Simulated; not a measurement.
Input of the run:

```yaml
crystal:
  lattice:
    - [0.0, 3.2365, 3.2365]
    - [3.2365, 0.0, 3.2365]
    - [3.2365, 3.2365, 0.0]
  atoms:
    - { symbol: I, position: [0.75, 0.75, 0.75] }
    - { symbol: Ag, position: [0.0, 0.0, 0.0] }
hamiltonian:
  xc: pbesol
  pseudopotentials: { kind: paw_fr }
magnetization:
  noncollinear: true
  spin_orbit: true
kpoints:
  mp_grid: { grid: [5, 5, 5] }
  band_path:
    path:
      - [[0.0, 0.0, 0.0], [0.5, 0.0, 0.5], [0.5, 0.25, 0.75], [0.375, 0.375, 0.75], [0.0, 0.0, 0.0], [0.5, 0.5, 0.5], [0.625, 0.25, 0.625], [0.5, 0.25, 0.75], [0.5, 0.5, 0.5], [0.375, 0.375, 0.75]]
      - [[0.625, 0.25, 0.625], [0.5, 0.0, 0.5]]
    npoints: 14
scf:
  occupations: { method: fermi_dirac, width: 0.05 }
  n_extra_bands: 6
output:
  forces: true
  stress: true
  eigenvalues: true
  fatbands: false
  write_density: true
  write_potential: true
  elf: true
  volumetric_format: npy
```

System: zincblende AgI, space group F-43m (No. 216), 2 atoms in the primitive cell.

Computed with an electronic-structure code: PBEsol, built-in PAW, spin-orbit coupling, no magnetisation, 5×5×5 k mesh, 420 eV cutoff, Fermi-Dirac smearing of 0.05 eV.

Predict the main features of the band structure. The path is Γ–X–W–K–Γ–L–U–W–L–K|U–X.

The bands leave a gap. The gap along this path is 0.97 eV and direct: both edges lie at Γ. The valence-band top at Γ is fourfold; a twofold level follows 0.65 eV lower. The top valence band spans 1.9 eV and the lowest conduction band 3.3 eV. The direct gaps are 0.97 eV at Γ, 5.08 eV at X and 5.21 eV at K.

The PAW data sets were made with another functional. LDA, GGA and most meta-GGA functionals understate gaps.

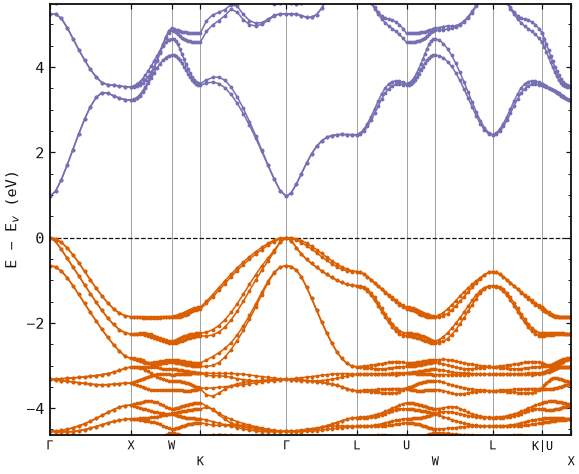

Band structure. Energies are counted from the top of the valence band.

Timing: the PBEsol band structure with spin-orbit coupling behind this (2 atoms in its input) took 31 s (wall time) on 2 threads of Arm Neoverse V2, with a peak memory of 0.69 GiB. Launch command: `dft run input.yaml --threads 2 --pin off --max-ram 5632MiB --backend cpu --events-out ev --progress --plain --runs-dir out`. The host was shared, so the time is rough. The program was a development build.
